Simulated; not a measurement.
**Run report: TiCo3, single-point calculation**

TiCo3 (Pm-3m, 4 atoms in the cell), computed with DFT PBEsol, scalar-relativistic, plane waves, PAW, spin-polarised.

The structure derives from an entry of the Crystallography Open Database. Figures and captions count atoms from 1; the log counts them from 0 in places.

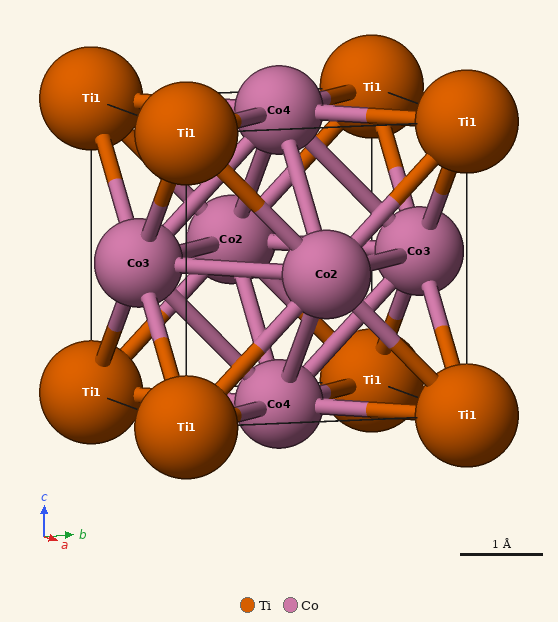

*The input geometry (ball-and-stick view of the cell of the calculation, seen slightly off an axis; atoms are numbered from 1 in the order of the input). An atom can appear more than once, as a periodic image.*

Near neighbours in the periodic cell (some may lie outside the picture): Ti has 12 Co at 2.56 Å; Co has 8 Co at 2.56 Å and 4 Ti at 2.56 Å.

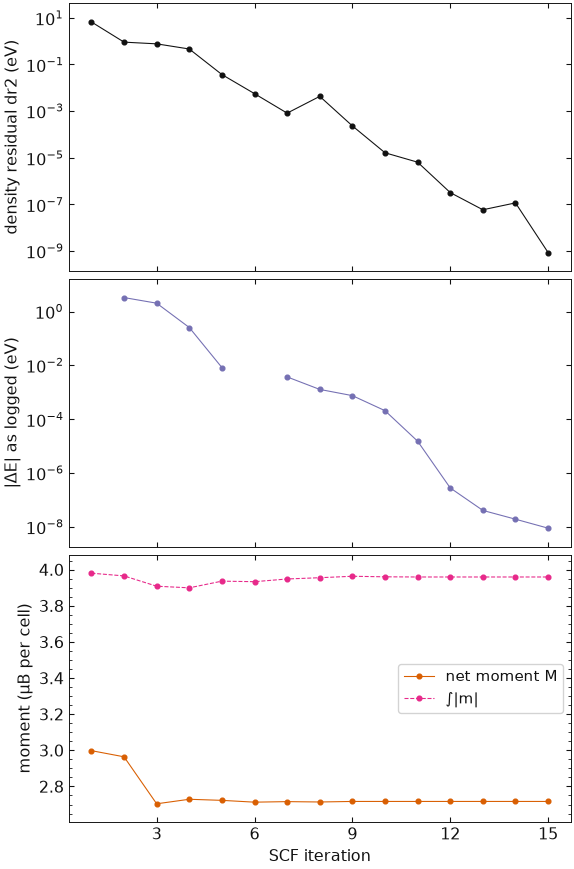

*Convergence of the self-consistent field: density residual dr2, size of the energy change and magnetic moment against the SCF iteration.*

The residual comes down, with one marked jump up, by a factor of about 5, at step 8. The net moment goes from 3.0 to 2.7 μB per cell.

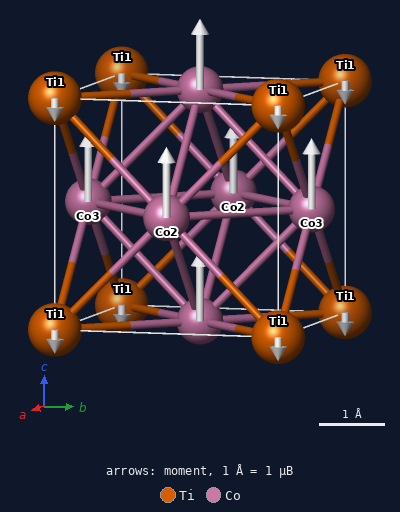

*Magnetic moments of the sites as white arrows (ball-and-stick view of the cell of the calculation, seen slightly off an axis; atoms are numbered from 1 in the order of the input); small moments hardly show. The run is collinear, so the axis drawn is arbitrary.*

Site moments: all 3 Co atoms (1.11 μB); Ti1 (−0.38 μB). They are counted near the atoms and needn't add up to the moment of the cell.

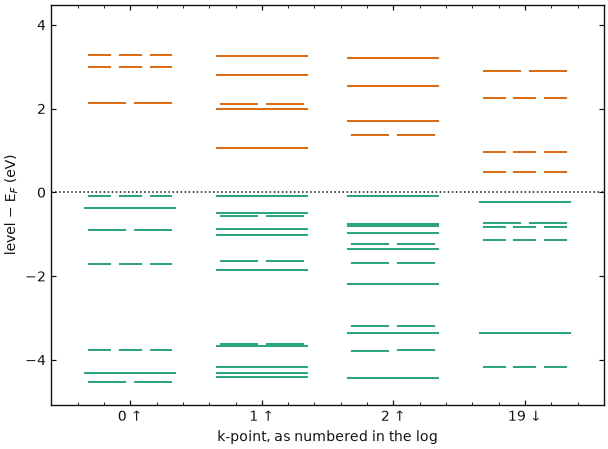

*Kohn–Sham levels near the Fermi level (dotted) at the few k-points that the log prints; levels within 0.02 eV of each other stand side by side.*

The system is metallic on the full mesh.

The input that produced these results follows, with the program's output.

**Input**
```yaml
crystal:
  lattice:
    - [3.614, 0.0, 0.0]
    - [0.0, 3.614, 0.0]
    - [0.0, 0.0, 3.614]
  atoms:
    - { symbol: Ti, position: [0.0, 0.0, 0.0] }
    - { symbol: Co, position: [0.0, 0.5, 0.5], spin: 3.0 }
    - { symbol: Co, position: [0.5, 0.0, 0.5], spin: 3.0 }
    - { symbol: Co, position: [0.5, 0.5, 0.0], spin: 3.0 }
basis:
  ecutwfc: 420
kpoints:
  mp_grid: { grid: [6, 6, 6] }
hamiltonian:
  xc: pbesol
scf:
  occupations: { method: gaussian, width: 0.1 }
output:
  forces: true
  stress: true
  eigenvalues: true
  populations: true
magnetization:
  spin_polarized: true
```

Launch command:
```bash
dft run input.yaml --threads 1 --pin off --max-ram 2560MiB --backend cpu --events-out ev --progress --plain --runs-dir out
```

**What the program printed**
```
Engine: dft, x86_64-unknown-linux-gnu
Pseudopotentials: kind: paw
Pseudopotential: Ti, paw, valence charge 12, recommended cutoff 420 eV (normal), Ti.paw
Pseudopotential: Co, paw, valence charge 17, recommended cutoff 420 eV (normal), Co.paw
Functional definition: PBEsol
  exchange = pbesol_x
  correlation = pbesol_c
Crystal: 4 atoms, lattice volume = 47.202 Å³
Basis set: ecut = 420 eV, 925 PW (Γ), exchange–correlation on 50×50×50 points (8 copies of the dense FFT grid, shifted against one another)
Bands: 44, of which v1, the nominal top of the filled ones, is band 32 counted from 1 (31 counted from 0)
Symmetry: 48 space group operations
Space group: Pm-3m (ITA 221), of the structure as read, at distance tolerance 3.6e-5 Å
Magnetic group: BNS 221.92 (UNI 1594), of the structure as read, at distance tolerance 3.6e-5 Å
k-points: 20 of 216
Non-local potential: Ti, projectors of the file, l = 0: 3, l = 1: 2, l = 2: 3, l = 3: 1
Non-local potential: Co, projectors of the file, l = 0: 3, l = 1: 2, l = 2: 3, l = 3: 1
PAW form: soft (Blöchl's): semilocal exchange-correlation on the pseudo side does not see the compensation charge
PAW frozen core: Ti, regenerated for the run's functional, and the local potential with it (the file was generated under x = pbe(κ = 0.804, μ = 0.2195149727645171), c = pbe(β = 0.06672455060314922))
PAW frozen core: Co, regenerated for the run's functional, and the local potential with it (the file was generated under x = pbe(κ = 0.804, μ = 0.2195149727645171), c = pbe(β = 0.06672455060314922))
PAW one-centre angular grid: Ti, 590 points (default); XC on 64 Gauss nodes
PAW one-centre angular grid: Co, 590 points (default); XC on 64 Gauss nodes
Initial density: superposition of atomic densities (chi_scale 0.1, normalization cell)
Starting moments: Σ|m| = 9 μB on 3 of 4 sites
Initial wavefunctions: pseudopotential atomic-orbital guess
Functional: x = pbesol(κ = 0.804, μ = 0.12345679012345678), c = pbesol(β = 0.046)
SCF iter   1: F=—  HF=-17755.495553 eV  |F-HF|=—  |Δ(HF+E_count)|=         —  Δρ=2.66e-1 (↑2.66e-1 ↓1.28e-1)  dr2=6.58e0  dr2_m=1.64e1  M=2.998 μB ∫|m|=3.980 μB  β_m=0.30  ethr=3.10e-3  ⟨swp⟩=5.8  Hψ=5639  notcnv=0  defer=16
Mixer restart at iter 1: flushing history
preconditioner: auto → Kerker (q_TF=auto, 2.863 Å⁻¹)  [metal: Δε(μ)=0.057 eV  Ē_g=12.178 eV  σ=0.100 eV  W_gap=0.29  n_scr=18 (ndim 8)  ℏωp=32.9 eV  f_vac=0.000  D(μ)=4.29/eV (n_scr^D=56)]
spin=Collinear: Kerker preconditioning applied to the charge; magnetization (m = ρ↑ − ρ↓) channel mixes plain (no charge-response kernel on spin).
SCF iter   2: F=—  HF=-17752.195947 eV  |F-HF|=—  |Δ(HF+E_count)|=    3.30e0  Δρ=1.41e-1 (↑1.41e-1 ↓1.34e-1)  dr2=8.97e-1  dr2_m=7.95e0  M=2.964 μB ∫|m|=3.965 μB  β_m=0.53  ethr=3.10e-3  ⟨swp⟩=2.0  Hψ=2981  notcnv=0  defer=166
SCF iter   3: F=—  HF=-17754.232055 eV  |F-HF|=—  |Δ(HF+E_count)|=    2.04e0  Δρ=7.13e-2 (↑7.13e-2 ↓2.42e-2)  dr2=7.58e-1  dr2_m=8.55e-1  M=2.704 μB ∫|m|=3.908 μB  β_m=0.53  ethr=1.42e-3  ⟨swp⟩=3.1  Hψ=3684  notcnv=0  defer=169
SCF iter   4: F=—  HF=-17753.976982 eV  |F-HF|=—  |Δ(HF+E_count)|=   2.55e-1  Δρ=1.62e-2 (↑1.45e-2 ↓1.62e-2)  dr2=4.56e-1  dr2_m=1.36e-3  M=2.729 μB ∫|m|=3.899 μB  β_m=0.69  ethr=1.20e-3  ⟨swp⟩=2.2  Hψ=2876  notcnv=0  defer=168
SCF iter   5: F=—  HF=-17753.968666 eV  |F-HF|=—  |Δ(HF+E_count)|=   8.32e-3  Δρ=5.26e-3 (↑5.26e-3 ↓5.09e-3)  dr2=3.67e-2  dr2_m=6.73e-4  M=2.723 μB ∫|m|=3.936 μB  β_m=0.63  ethr=7.24e-4  ⟨swp⟩=2.0  Hψ=2168  notcnv=0  defer=168
SCF iter   6: F=—  HF=-17753.957501 eV  |F-HF|=—  |Δ(HF+E_count)|=         —  Δρ=3.21e-3 (↑3.21e-3 ↓2.75e-3)  dr2=5.56e-3  dr2_m=1.74e-4  M=2.713 μB ∫|m|=3.933 μB  β_m=0.63  ethr=5.82e-5  ⟨swp⟩=2.1  Hψ=2973  notcnv=0  defer=168
Mixer restart at iter 6: flushing history
SCF iter   7: F=—  HF=-17753.961234 eV  |F-HF|=—  |Δ(HF+E_count)|=   3.73e-3  Δρ=1.30e-3 (↑5.53e-4 ↓1.30e-3)  dr2=8.14e-4  dr2_m=9.95e-5  M=2.716 μB ∫|m|=3.948 μB  β_m=0.79  ethr=8.82e-6  ⟨swp⟩=2.0  Hψ=2693  notcnv=0  defer=168
SCF iter   8: F=—  HF=-17753.962516 eV  |F-HF|=—  |Δ(HF+E_count)|=   1.28e-3  Δρ=1.89e-3 (↑1.80e-3 ↓1.89e-3)  dr2=4.26e-3  dr2_m=7.86e-6  M=2.714 μB ∫|m|=3.955 μB  β_m=0.75  ethr=1.29e-6  ⟨swp⟩=2.0  Hψ=2978  notcnv=0  defer=168
SCF iter   9: F=—  HF=-17753.961763 eV  |F-HF|=—  |Δ(HF+E_count)|=   7.53e-4  Δρ=7.78e-4 (↑7.78e-4 ↓4.73e-4)  dr2=2.31e-4  dr2_m=1.66e-5  M=2.717 μB ∫|m|=3.963 μB  β_m=0.80  ethr=1.29e-6  ⟨swp⟩=2.0  Hψ=3030  notcnv=0  defer=168
SCF iter  10: F=—  HF=-17753.961971 eV  |F-HF|=—  |Δ(HF+E_count)|=   2.08e-4  Δρ=2.06e-4 (↑2.06e-4 ↓9.66e-5)  dr2=1.63e-5  dr2_m=1.71e-6  M=2.717 μB ∫|m|=3.960 μB  β_m=0.90  ethr=3.66e-7  ⟨swp⟩=2.0  Hψ=3027  notcnv=0  defer=168
SCF iter  11: F=—  HF=-17753.961986 eV  |F-HF|=—  |Δ(HF+E_count)|=   1.53e-5  Δρ=7.35e-5 (↑7.35e-5 ↓5.89e-5)  dr2=6.44e-6  dr2_m=6.98e-8  M=2.717 μB ∫|m|=3.959 μB  β_m=0.95  ethr=2.59e-8  ⟨swp⟩=2.0  Hψ=2439  notcnv=0  defer=168
SCF iter  12: F=—  HF=-17753.961986 eV  |F-HF|=—  |Δ(HF+E_count)|=   2.81e-7  Δρ=2.03e-5 (↑2.03e-5 ↓1.25e-5)  dr2=3.21e-7  dr2_m=7.48e-9  M=2.717 μB ∫|m|=3.959 μB  β_m=0.97  ethr=1.02e-8  ⟨swp⟩=2.5  Hψ=2438  notcnv=0  defer=168
SCF iter  13: F=—  HF=-17753.961986 eV  |F-HF|=—  |Δ(HF+E_count)|=   4.11e-8  Δρ=8.03e-6 (↑2.67e-6 ↓8.03e-6)  dr2=5.89e-8  dr2_m=5.19e-9  M=2.717 μB ∫|m|=3.959 μB  β_m=0.99  ethr=5.09e-10  ⟨swp⟩=2.2  Hψ=2476  notcnv=0  defer=168
SCF iter  14: F=—  HF=-17753.961986 eV  |F-HF|=—  |Δ(HF+E_count)|=   1.94e-8  Δρ=8.45e-6 (↑6.34e-6 ↓8.45e-6)  dr2=1.16e-7  dr2_m=6.00e-10  M=2.717 μB ∫|m|=3.959 μB  β_m=0.99  ethr=9.34e-11  ⟨swp⟩=1.7  Hψ=1828  notcnv=0  defer=168
SCF iter  15: F=-17753.961986 eV  HF=-17753.961986 eV  |F-HF|=7.35e-10  |Δ(HF+E_count)|=   9.01e-9  Δρ=7.70e-7 (↑6.98e-7 ↓7.70e-7)  dr2=8.65e-10  dr2_m=1.85e-12  M=2.717 μB ∫|m|=3.959 μB  ethr=9.34e-11  ⟨swp⟩=7.2  Hψ=5826  notcnv=0
SCF 1 converged in 15 iterations: F = -17753.961986 eV  dr2 = 8.65e-10
  greatest PAW one-centre occupation: 1.001 electrons in one spin orbital (limit 2), on the Co atom at site 2 (counted from 0), in its partial waves of l = 1
SCF converged after 15 iterations
Magnetization: 2.7166 μB (32.8583 up, 30.1417 down)
Absolute magnetization: 3.9596 μB (∫|ρ↑−ρ↓|, with the PAW one-centre terms)
Spin contamination: 0.1540 ħ² per cell (⟨S²⟩ above its minimum at these occupations)
Per-site moments (μB) at R_I (Å): [(-0.3758510795734103, 1.0541371117233753), (1.1072913929603234, 1.0541371117233753), (1.1072913929603239, 1.0541371117233753), (1.1072913929603243, 1.0541371117233753)]
Free energy (F): -17753.961986 eV
Harris-Foulkes:  -17753.961986 eV  (|F-HF|=7.35e-10)
Internal energy: -17753.939821 eV  (E = F + TS)
E sigma→0 (E₀):  -17753.950903 eV
Entropy (-TS):   -0.022166 eV (-5.541 meV/atom)
Fermi energy:    17.518206 eV
--- Per-component energies (eV) ---
  E_band       = -881.088035
  E_kinetic    = 1639.650436
  E_local      = -9632.571188  (includes V_loc(G=0)·N_el)
  E_nonlocal   = 1373.231223
  E_hartree    = 4054.330437
  E_xc         = -571.771252
  E_vxc        = -737.464132  (∫ρ·V_xc dr)
  E_paw        = -5470.100906  (= ΣΔE_a)
  E_vpaw       = -1632.598140  (= ΣTr[D̂ρ^β])
  E_aug_tail   = 0.000310  (compensation charges beyond the density's cutoff)
  E_ewald      = -9147.413523
  E_core_change = 0.704642  (= ΣΔE_core)
  E_smearing   = -0.022166  (= −TS)
  E_closure    = -0.000000  (closes the sum)
  Σ components = -17753.961986   (vs F -17753.961986, Δ=0.00e0)
--- Forces (eV/Å), atoms counted from 1 ---
  atom   1  Ti    -0.00000000    -0.00000000    -0.00000000
  atom   2  Co     0.00000000    -0.00000000     0.00000000
  atom   3  Co     0.00000000    -0.00000000     0.00000000
  atom   4  Co     0.00000000     0.00000000     0.00000000
  max |Σ_I F_I| component: 1.93e-28 eV/Å
--- Stress (GPa, compression-positive) ---
      -10.202577       0.000000      -0.000000
        0.000000     -10.202577       0.000000
       -0.000000       0.000000     -10.202577
  P = ⅓ Tr σ = -10.2026 GPa (-102.026 kbar)
--- Band table (eV; the first three rows and the last of 40) ---
  k-point 0 ↑: bands = ["-77.6165", "-77.5775", "-77.5775", "-41.1346", "-41.1346", "-41.1346", "-40.9340", "-40.9340", "-40.9340", "-40.9208", "-40.9208", "-40.9208", "-38.6190", "-14.9866", "-14.9866", "-14.9866", "9.4347", "12.9899", "12.9899", "13.2032", "13.7466", "13.7466", "13.7466", "15.8007", "15.8007", "15.8007", "16.6273", "16.6273", "17.1499", "17.4421", "17.4421", "17.4421", "19.6542", "19.6542", "20.5063", "20.5063", "20.5063", "20.8040", "20.8040", "20.8040", "28.3297", "28.4218", "28.4218", "30.7511"]
  k-point 1 ↑: bands = ["-77.6141", "-77.5798", "-77.5775", "-41.1302", "-41.1302", "-41.1271", "-40.9360", "-40.9360", "-40.9345", "-40.9314", "-40.9232", "-40.9232", "-38.6158", "-15.0016", "-14.9872", "-14.9872", "9.7957", "13.1006", "13.2075", "13.3482", "13.8615", "13.8900", "13.8900", "15.6694", "15.8855", "15.8855", "16.4943", "16.6432", "16.9634", "16.9634", "17.0191", "17.4424", "18.5723", "19.5157", "19.6274", "19.6274", "20.3131", "20.7796", "22.1847", "22.1847", "28.2449", "28.2723", "30.0187", "30.2514"]
  k-point 2 ↑: bands = ["-77.6081", "-77.5857", "-77.5775", "-41.1208", "-41.1208", "-41.1091", "-40.9555", "-40.9427", "-40.9427", "-40.9355", "-40.9258", "-40.9258", "-38.6093", "-15.0314", "-14.9884", "-14.9884", "10.8062", "13.0907", "13.7347", "13.7447", "14.1657", "14.3154", "14.3154", "15.3313", "15.8403", "15.8403", "16.1541", "16.2822", "16.2822", "16.5525", "16.7203", "16.7695", "17.4431", "18.8909", "18.8909", "19.2334", "20.0613", "20.7326", "24.1352", "24.1352", "27.8871", "27.9319", "28.6277", "28.6277"]
  k-point 19 ↓: bands = ["-76.2700", "-76.2700", "-76.2700", "-39.8302", "-39.7997", "-39.7997", "-39.7997", "-39.6477", "-39.6477", "-39.6477", "-39.6082", "-39.6082", "-38.9691", "-15.3853", "-15.3853", "-15.3853", "13.3578", "13.3578", "13.3578", "14.1626", "16.3914", "16.3914", "16.3914", "16.6798", "16.6798", "16.6798", "16.7931", "16.7931", "17.2896", "18.0032", "18.0032", "18.0032", "18.4837", "18.4837", "18.4837", "19.7797", "19.7797", "19.7797", "20.4047", "20.4047", "25.4941", "25.4941", "25.4941", "26.6613"]
--- Löwdin populations: 4 sites ---
  site symbol       q [e]    m [muB]
     0     Ti     11.8782    -0.5011
     1     Co     16.7853     1.1141
     2     Co     16.7853     1.1141
     3     Co     16.7853     1.1141
  spilling = 0.012159 (of n_electrons = 63.000000)
```

**File populations.tsv**
```
# site	symbol	l	j	q_up	q_dn
# orbitals = lowdin
# n_electrons = 63.000000
# spilling = 0.012159
0	Ti	0_3S	-	0.965221	0.964166
0	Ti	0_4S	-	0.489680	0.486532
0	Ti	1_3P	-	2.995668	2.996128
0	Ti	2_3D	-	1.237963	1.742847
1	Co	0_3S	-	0.991573	0.991962
1	Co	0_4S	-	0.445540	0.462330
1	Co	1_3P	-	2.997684	2.997789
1	Co	2_3D	-	4.514900	3.383484
2	Co	0_3S	-	0.991573	0.991962
2	Co	0_4S	-	0.445540	0.462330
2	Co	1_3P	-	2.997684	2.997789
2	Co	2_3D	-	4.514900	3.383484
3	Co	0_3S	-	0.991573	0.991962
3	Co	0_4S	-	0.445540	0.462330
3	Co	1_3P	-	2.997684	2.997789
3	Co	2_3D	-	4.514900	3.383484
```

**Results in brief**

| quantity | value |
| --- | --- |
| outcome | converged |
| space group (tolerance 0.01 Å) | Pm-3m (221) |
| electrons treated | 63 |
| free energy | −17753.9620 eV |
| Fermi energy | 17.518 eV |
| gap on the k-point mesh | none (metallic) |
| net moment of the cell | 2.72 μB |
| integrated absolute moment | 3.96 μB |
| pressure | −10.20 GPa |
| largest force (length of the vector) | under 0.001 eV/Å |
| hardware | 1 thread of Intel Xeon (Granite Rapids), 192 GiB of memory available, shared host |
| wall time | 5.5 s |
| peak memory | 0.47 GiB |

**Notes**

The cell is under a tension of 10.2 GPa at this level, so it is not at its volume of zero pressure.
